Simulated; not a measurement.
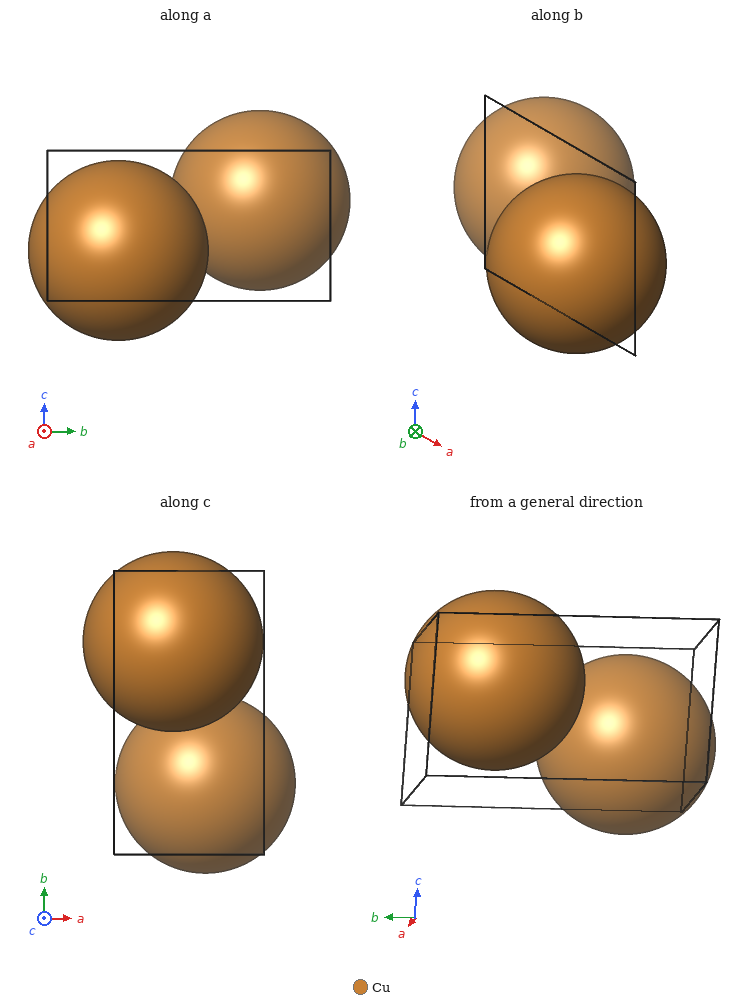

Shown here is a space-filling view of the crystal, taken along the a axis, along the b axis, along the c axis and from a general direction. Lines trace the edges of the conventional unit cell.

Q: How many atoms are there in one cell?

A: 2 (copper), counting shared atoms by their share.

Q: Which Bravais lattice does it have?

A: Primitive monoclinic.

Q: Determine the space group.

A: P2_1/m (No. 11), with Cu on 2e.

The model was built from a structure listed in the Materials Project. The cell was then strained or its atoms displaced on purpose. It went into a calculation with the program.

The r2SCAN single point behind this (2 atoms in its input) took 3.2 min on 2 threads of Intel Xeon at 2.5 GHz (Skylake/Cascade Lake), with a peak memory of 2 GiB. The host was shared, so the time is rough. The program was a development build.
